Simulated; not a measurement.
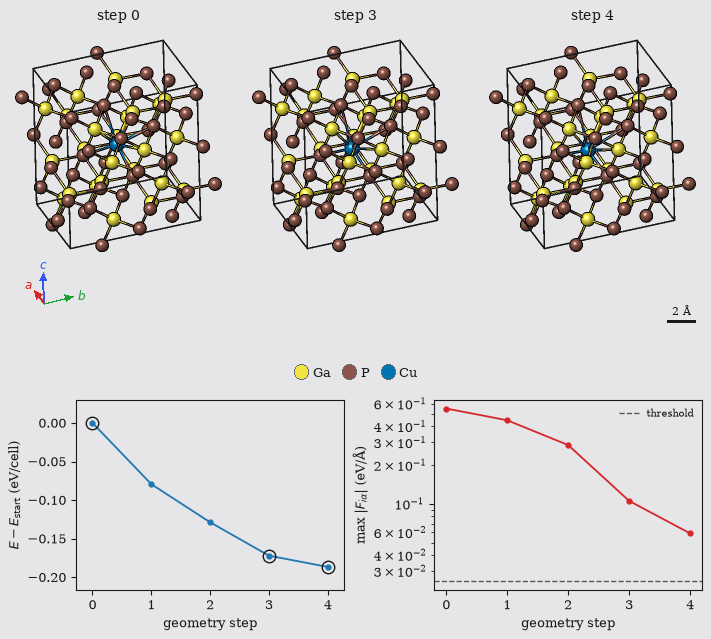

Frames of a relaxation of a defect cell of composition Ga24CuP24, marked on the history of the run. The picture is a ball-and-stick view of the cell of the calculation (origin shifted), seen from a free direction.

Case: Cu interstitial, charge +0, atoms relaxed at the host's cell.

The calculation used an electronic-structure code, DFT PBE, scalar-relativistic, plane waves, PAW. (plane-wave cutoff 420 eV; k-point mesh 2 × 2 × 2; occupations gaussian; smearing width 0.01 eV; mesh shifted by (0.5, 0.5, 0.5); collinear spin; atoms relaxed in a fixed cell; force threshold 0.025 eV/Å; at most 45 steps)

### Describe the path.

The run was cut off at its time limit before it had confirmed the relaxation, so the last structure need not be the relaxed one. Over 4 geometry steps the energy falls by 0.187 eV per cell of the calculation. Largest force component: 0.55 eV/Å at the start, 0.059 eV/Å at the end. The Cu atom moves most: 0.53 Å along [−1 −1 −1]. By element the largest moves are Cu 0.53 Å, Ga 0.06 Å, P 0.03 Å. The cell stays as it was. Near-neighbour distances that change, for instance: Cu–P 2.969 → 3.371 Å, Cu–Ga 2.515 → 2.805 Å, Cu–P 2.566 → 2.378 Å, Ga–P 2.381 → 2.420 Å. Bond angles that change, for instance: Ga–Cu–Ga 101.0° → 87.0°, P–Cu–P 98.3° → 111.3°, P–Ga–Cu 172.8° → 161.6°. The run took 10 min on 4 threads of Arm Neoverse V2, with other jobs on the host, peak memory 4.8 GiB. From step 0 to 3: the Cu atom moves most (0.35 Å), energy −0.172 eV per cell of the calculation. From step 3 to 4: the Cu atom moves most (0.18 Å), energy −14.6 meV per cell of the calculation.

```json
{"step": "0", "E − E(0), meV/atom": "0.00", "largest force component, eV/Å": "0.5503"}
{"step": "1", "E − E(0), meV/atom": "-1.62", "largest force component, eV/Å": "0.4462"}
{"step": "2", "E − E(0), meV/atom": "-2.63", "largest force component, eV/Å": "0.2864"}
{"step": "3", "E − E(0), meV/atom": "-3.51", "largest force component, eV/Å": "0.1054"}
{"step": "4", "E − E(0), meV/atom": "-3.81", "largest force component, eV/Å": "0.0590"}
```
